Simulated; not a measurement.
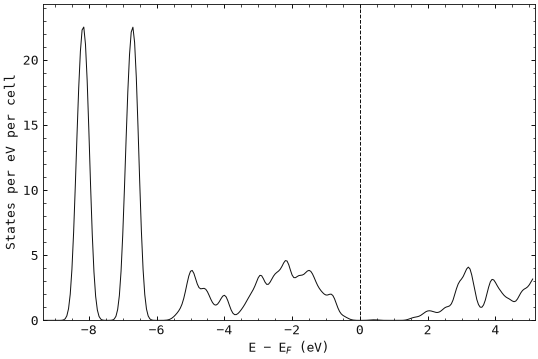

What does this figure show?

Density of states of ZnCdSe2, space group P-4m2, 4 atoms in the cell, hydrostatic strain −0.7%. Computed with an electronic-structure code: DFT, PBE, plane waves, PAW, no spin polarisation, 6×6×4 k mesh, 420 eV cutoff. Energies are counted from the Fermi level. The curve is built from the levels of the k mesh with Gaussians 0.3 eV wide, which also blur the band edges.

There is a gap; over the k points computed it is 0.85 eV (direct among those points). The upper group of valence states starts about 5.0 eV under the valence-band top (which lies at −0.4 eV on this axis), with a gap beneath it; it holds about 12 electrons a cell.

Cost: the PBE single point behind this needed 13 s (wall time) on 4 threads of Intel Xeon at 2.5 GHz (Skylake/Cascade Lake). Shared host; development build.
